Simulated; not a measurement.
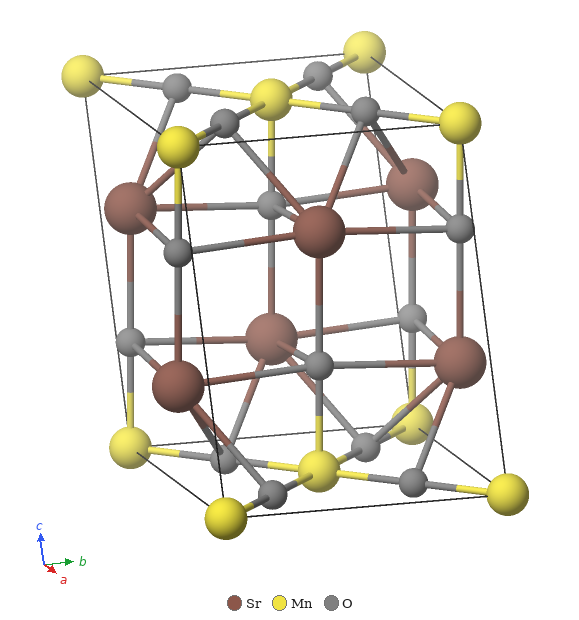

Ball-and-stick drawing of the structure, looking slightly off an axis. One cell (the run's own, in a reduced setting) is framed, with atoms on its boundary repeated.

```xyz
14
Lattice="-3.7686 -3.7686 0.0000 -3.7686 3.7686 0.0000 1.8843 1.8843 -6.2176" Properties=species:S:1:pos:R:3 pbc="T T T"
Sr   -1.8843   -1.8843   -1.7907
Sr   -1.8843    1.8843   -1.7907
Sr   -3.7686    0.0000   -4.4269
Sr    0.0000    0.0000   -4.4269
Mn    0.0000    0.0000    0.0000
Mn   -3.7686    0.0000    0.0000
O    -3.7686   -1.8843    0.0000
O    -3.7686    1.8843    0.0000
O    -5.6529    0.0000    0.0000
O    -1.8843    0.0000    0.0000
O    -1.8843   -1.8843   -4.2653
O    -1.8843    1.8843   -4.2653
O    -3.7686    0.0000   -1.9523
O     0.0000    0.0000   -1.9523
```

Run with an electronic-structure code, DFT, PAW plane waves, PBE and these settings: E_cut = 420 eV, k-points about 0.32 Å⁻¹ apart, Fermi-Dirac smearing of 0.024 eV, collinear spins.

### How large are the site moments, and how do they order?

In the lowest state found: antiferromagnetic (within this cell). Site moments: 1 Mn +2.3 μB and 1 Mn −2.3 μB. The net spin moment of the whole cell is 0.0 μB.

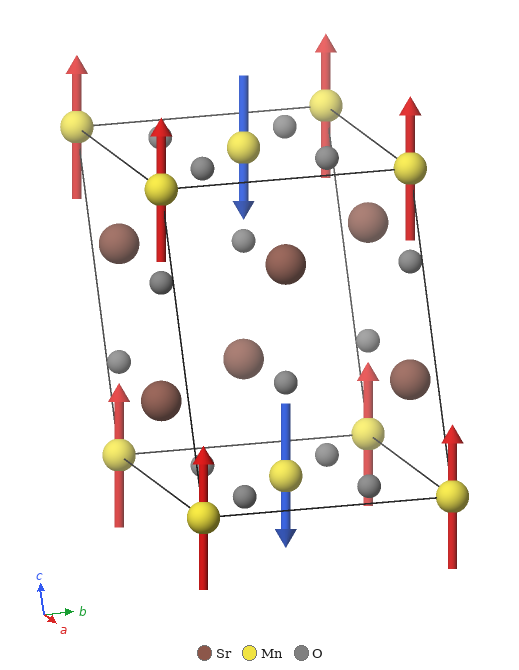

Arrows are the site magnetic moments above 0.25 μB (those induced on non-metal atoms are left out); longer means larger, and red and blue are up and down (without spin-orbit coupling the axis itself is arbitrary).

About the cell: it is a structure as deposited in the Crystallography Open Database, scaled to 98.6 % of the listed volume, and it is unrelaxed. The program was used for an electronic-structure calculation on it.

At this level of theory the cell isn't at rest (compressed, at 4 GPa), so its distances can differ from those at equilibrium, the more so the softer the solid, and its magnetic state may change on relaxation.

Run time: the run behind this (14 atoms in its input) took 1.7 min of wall time on 2 threads of AMD EPYC 9R45 (Zen 5), with a peak memory of 1.8 GiB. Launch command: `dft run input.yaml --threads 2 --pin off --max-ram 5120MiB --backend cpu --events-out ev --progress --plain --runs-dir out`. The host was shared, so the time is rough. The program was a development build.
